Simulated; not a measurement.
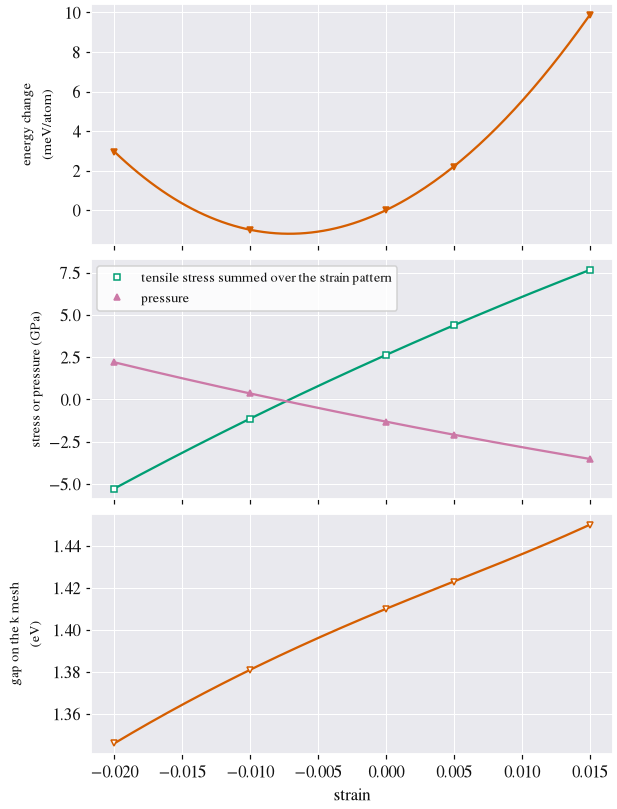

Caption: Energy change, tensile stress summed over the strain pattern, pressure and gap on the k mesh against strain for SnO, space group Pmn2_1 (No. 31).

The energy falls towards negative values, so the start isn't a stationary minimum along this path. The energy change is 2.96 meV/atom at strain −0.020 and 9.86 meV/atom at 0.015; the lowest computed point is at strain −0.010 (−0.99 meV/atom). The tensile stress summed over the strain pattern rises from −5.3 GPa at strain −0.020 to 7.7 GPa at 0.015, and changes sign near −0.007. The pressure falls from 2.196 GPa at strain −0.020 to −3.514 GPa at 0.015, and changes sign near −0.008. The gap on the k mesh stays open and runs from 1.346 eV at strain −0.020 to 1.450 eV at 0.015.

Computed with an electronic-structure code: homogeneous strain of a crystal along one Voigt pattern with engineering shear, fractional coordinates fixed, by plane-wave density functional theory with PAW datasets, free energies less that of the undisturbed cell, pressure positive in compression; scalar-relativistic. Level: PBE with D3(BJ), no spin polarisation.

```
       setting                                                          value
   wave cutoff                                                         420 eV
        k mesh                                                          8×6×6
   occupations                                                       Gaussian
smearing width                                                        0.05 eV
       k shift                                         (0, 0, 0) (mesh steps)
         start                                                       as given
strain pattern  (1, 1, 0, 0, 0, 0) (xx yy zz yz xz xy with engineering shear)
```

The given structure:
```xyz
4
Lattice="3.3550 0.0000 0.0000 0.0000 5.6741 0.0000 0.0000 0.0000 4.2220" Properties=species:S:1:pos:R:3 pbc="T T T"
Sn    0.0000    1.3159    2.1665
Sn    1.6775    4.3582    0.0555
O     0.0000    5.0570    3.1110
O     1.6775    0.6171    1.0000
```

Keep in mind: reference crystal is not relaxed.

Run times: 5 of the runs behind this (PBE+D3(BJ) single point; inputs of 4 atoms) took 9.6 to 11 s of wall time each (median 11 s), on one thread (processor not recorded). The program was a development build.
